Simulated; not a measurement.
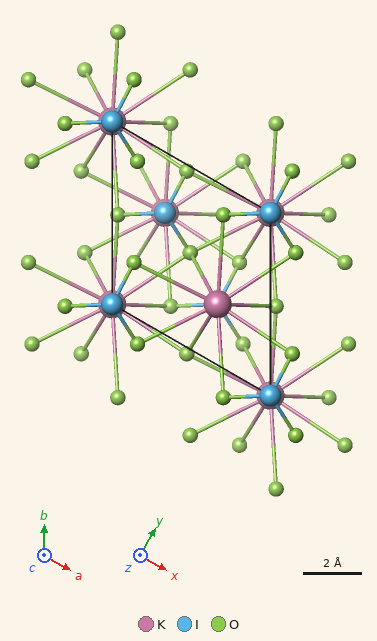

Energy scan for crystalline KIO3 (R3), in which the cell is strained along y alone, with the atoms kept at their fractional coordinates. x, y and z are the Cartesian axes of the input. The picture shows the reference cell. Style: ball-and-stick. Shown: the conventional cell (3 times the calculation's cell), along the c axis. Lengths and directions refer to the drawn axes.

These are results of an electronic-structure code, DFT PBEsol, scalar-relativistic, plane waves, PAW, not measurements. (plane-wave cutoff 420 eV; k-point mesh 6 × 6 × 6; occupations gaussian; smearing width 0.05 eV; no spin polarisation). Energies (free energies at the smearing named) are counted from the cell as listed in its source, which wasn't relaxed.

```
CELL_PARAMETERS angstrom
3.15510 1.82160 2.67900
-3.15510 1.82160 2.67900
0.00000 -3.64319 2.67900
ATOMIC_POSITIONS crystal
K 0.50579 0.50579 0.50579
I 0.00474 0.00474 0.00474
O 0.59998 0.03538 0.05734
O 0.03538 0.05734 0.59998
O 0.05734 0.59998 0.03538
```

Give the energy at each point (the strain: −0.100, −0.050, 0.000, 0.025, 0.075).

Answer.
```
strain  ΔE (meV/atom)
−0.100           88.8
−0.050           11.5
 0.000            0.0
 0.025           12.9
 0.075           66.7
```

Of the computed points the lowest is at the strain 0.00, 0.0 meV/atom. The end points stand at 88.8 meV/atom (−0.10) and 66.7 meV/atom (0.075). The unrelaxed reference is under a pressure of −2.4 GPa, which tilts the curve. The distortion takes the space group from R3 to P1. At the strain −0.10 the cell of the drawing goes b 6.310 → 5.843 Å, γ 120.0° → 122.7°.

The computed profile:

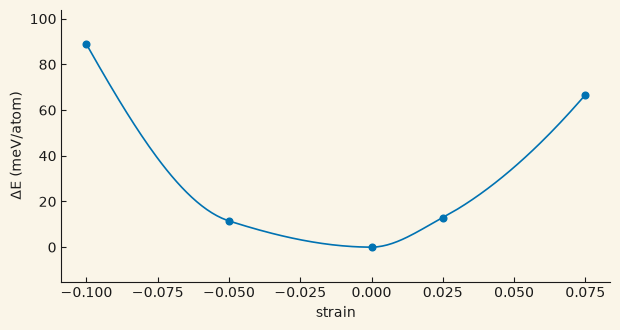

Cost: 5 of the runs behind this (PBEsol single point; inputs of 5 atoms) took 6.4 to 23 s of wall time each (median 17 s), on one thread (processor not recorded). Launch command: `dft run input.yaml --threads 1 --pin off --max-ram 1228MiB --backend cpu --events-out ev --progress --plain --runs-dir out`. The program was a development build.
